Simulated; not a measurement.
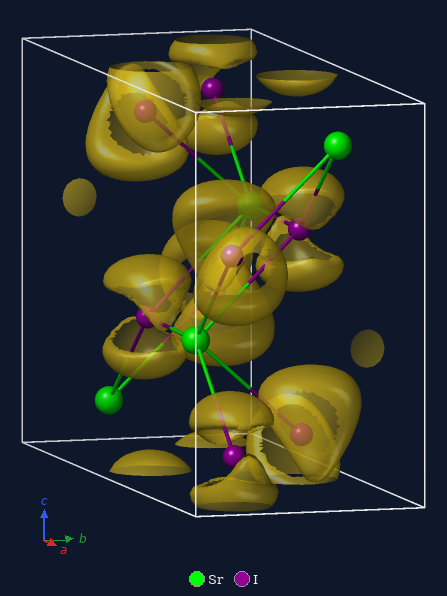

The picture shows: SrI2. Where the hole sits when 1 electron is taken from the 12-atom cell of the calculation (uniform compensating background, atoms fixed); the change of density for each carrier, counted positive where the carrier is: yellow surfaces at +0.005, none at −0.005 1/Å³, in the conventional cell seen slightly off an axis (the regions close to the nuclei are left out). Cores are masked to 1.0 Å (Sr) and 0.9 Å (I).

Space group Pnma.

These are results of an electronic-structure code, DFT r2SCAN, scalar-relativistic, plane waves, PAW, not measurements.

Core electrons are frozen (PAW), so the fields are smoothed inside the atomic spheres.

Where does the doped charge go?

Answer. Summed over atomic cells sized by the Bader volumes, the hole divides as I about 90 % and Sr about 10 %; these cells fill 15 % (Sr) and 85 % (I) of the volume.
Over the whole cell, outside the cores, it is densest at the edge of the masked core of I.
The counter-flow of charge adds up to under 0.1 e for each carrier.
These are shares of the net change, screening included; the states that take the carrier can be more concentrated.
This is very heavy doping, far beyond the dilute limit.

Time and hardware: of two timed runs behind this (inputs of 12 atoms), the shorter took 2.1 min of wall time and the longer 2.3 min, on 4 threads of Arm Neoverse N1. Launch command: `dft run input.yaml --threads 4 --pin off --max-ram 8192MiB --backend cpu --events-out ev --progress --plain --runs-dir out`. The hosts were shared, and the program was a development build.
